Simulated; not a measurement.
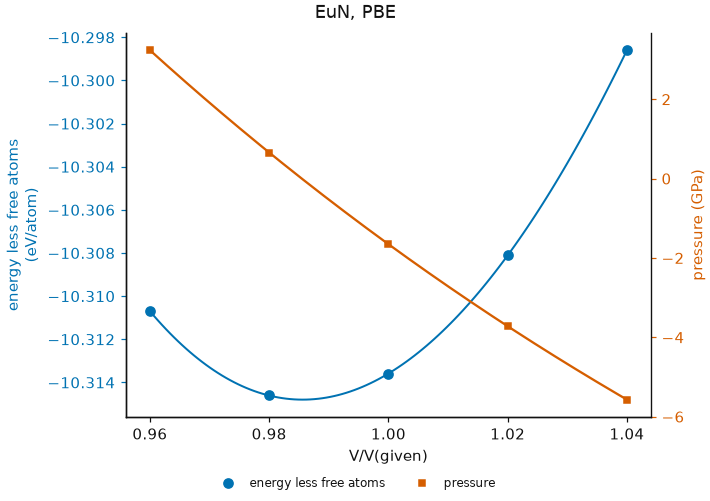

Calculation: periodic Kohn-Sham DFT of a crystal at fixed atoms, scaled to the stated factor times the given cell; pressure positive in compression, energy less spherical unpolarised free atoms. Level: PBE, collinear spin. The state reached is ferromagnetic.

- method: all-electron LAPW
- relativity: scalar
- k mesh: 11×11×11
- occupations: Fermi–Dirac
- smearing width: 0.08 eV
- basis error target: 0.5 (meV/atom)
- nucleus: Gaussian

Cell as given: a = 3.585 Å, b = 3.585 Å, c = 3.585 Å, α = 60.00°, β = 60.00°, γ = 60.00°; 2 atoms.

Caption: Energy less free atoms and pressure against V/V(given) for EuN, space group Fm-3m (No. 225).

V(given) is 16.28 Å³/atom.

A third-order Birch–Murnaghan fit gives V0 = 16.05 Å³/atom, B0 = 116 GPa and B′ = 4.0. The energy less free atoms is −10.3107 eV/atom at V/V(given) 0.96 and −10.2986 eV/atom at 1.04; the lowest computed point is at V/V(given) 0.98 (−10.3146 eV/atom). The pressure falls from 3.236 GPa at V/V(given) 0.96 to −5.571 GPa at 1.04, and changes sign near 0.99.

Caveats: no spin-orbit coupling on heavy atoms; open f shell, the state may not be the lowest.

Time and hardware: 5 timed runs behind this (inputs of 2 atoms) needed 39 to 52 s of wall time each (median 42 s), on one thread (processor not recorded). The program was a development build.
